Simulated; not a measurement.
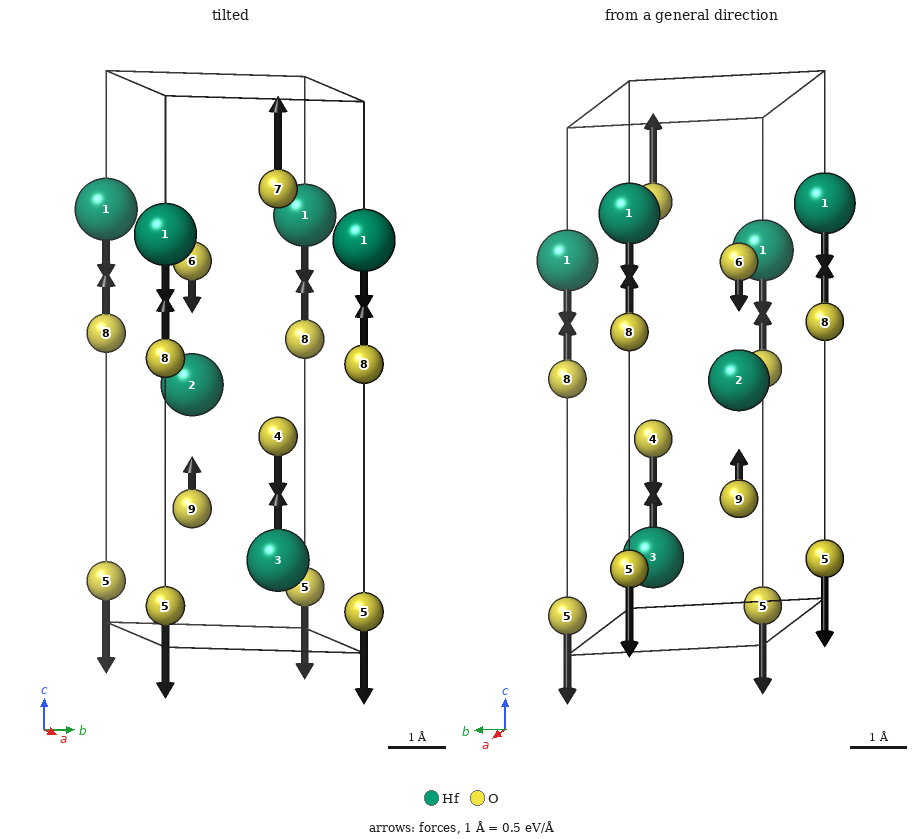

Spheres-only drawing of the structure, looking slightly off an axis and from a general direction. Atoms at the boundary of the simulation cell (the box) are drawn once for each face, edge or corner they touch. The arrows are the computed forces on the atoms.

System: HfO2. Electronic-structure method: unnamed code, DFT PBE, scalar-relativistic, plane waves, PAW. Parameters: an energy cutoff of 420 eV, k-grid 7×7×3, Gaussian smearing of 0.05 eV, no spin polarisation.

> Are the forces small enough to call this converged?

No. The atoms still feel forces of up to about 0.67 eV/Å, far above a usual threshold of 0.01 to 0.03 eV/Å.

> Which atom is pushed hardest?

O5 and O7, about 0.67 eV/Å.

It goes back to a structure as deposited in the Crystallography Open Database. The crystal was then opened or pressed together across a cut. It was run through an electronic-structure code as a DFT input.

Run time: the PBE single point behind this (9 atoms in its input) took 4.8 s (wall time) on 2 threads of Intel Xeon Platinum 8375C (Ice Lake), with a peak memory of 0.52 GiB. The host was shared, so the time is rough. The program was a development build.
